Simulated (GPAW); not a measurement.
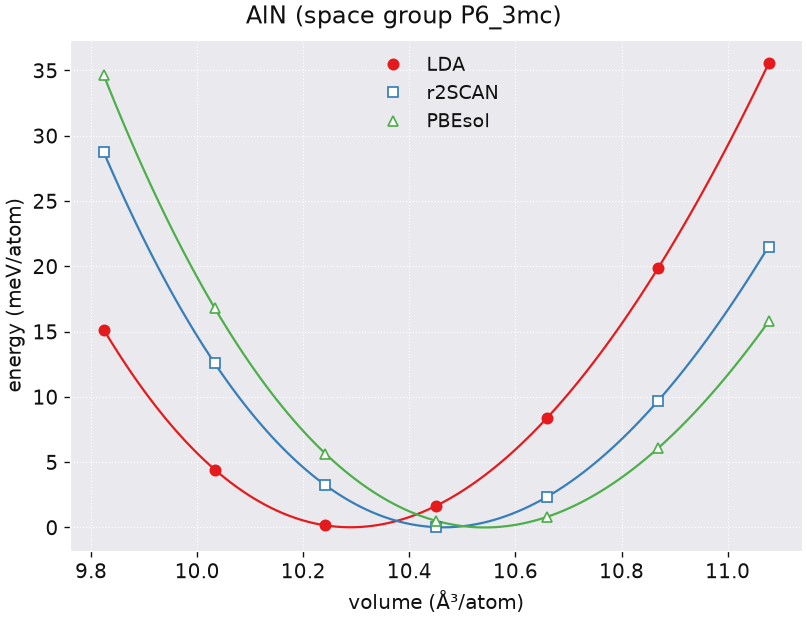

The picture above shows the energy against volume, with one curve for each functional, for AlN (space group P6_3mc).

Method: PAW DFT in plane waves, on a grid or in atomic orbitals, no spin polarisation; energies at scaled volumes of the given cell, shape and fractions fixed, counted from the fit's minimum, third-order Birch-Murnaghan fit (GPAW 26.7.0). All runs: no spin polarisation.

- occupations: Fermi–Dirac
- smearing width: 0.05 eV
- wave cutoff: 800 eV

Settings that differ: LDA: k mesh 8×8×5, potentials GPAW-PAW-data-sets-(gpaw-data-1.2.1); r2SCAN: k mesh 8×8×5, potentials GPAW-PAW-data-sets-(gpaw-data-1.2.1); PBEsol: k mesh 10×10×6, potentials PAW-data-sets-made-by gpaw-setup-for-the-functional.

Order the curves by fitted equilibrium volume, smallest first.

LDA 10.289, r2SCAN 10.464, PBEsol 10.542 Å³/atom.

Note: the fit and the printed pressures may not fully agree, or the minimum may lie near the end of the range (r2SCAN); the atomic fractions, and in a volume scan the shape, are frozen while scaling, which makes layered, chain and framework solids too stiff.

The computed values:

LDA:
```csv
volume (Å³/atom),energy (meV/atom)
9.82,15.13
10.03,4.43
10.24,0.16
10.45,1.64
10.66,8.37
10.87,19.90
11.08,35.58
```

r2SCAN:
```csv
volume (Å³/atom),energy (meV/atom)
9.82,28.79
10.03,12.60
10.24,3.27
10.45,0.01
10.66,2.30
10.87,9.69
11.08,21.51
```

PBEsol:
```csv
volume (Å³/atom),energy (meV/atom)
9.82,34.62
10.03,16.79
10.24,5.65
10.45,0.49
10.66,0.81
10.87,6.10
11.08,15.82
```

Wall-clock times with 4 atoms in the input: PBEsol equation of state, 1.7 min on 4 MPI ranks of Arm Neoverse V1; r2SCAN equation of state, 2.2 min on 4 MPI ranks of Arm Neoverse V2; LDA equation of state, 3.5 min on one thread of Arm Neoverse V1. This isn't a like-for-like benchmark. The hosts were shared with other jobs, which can slow a run.
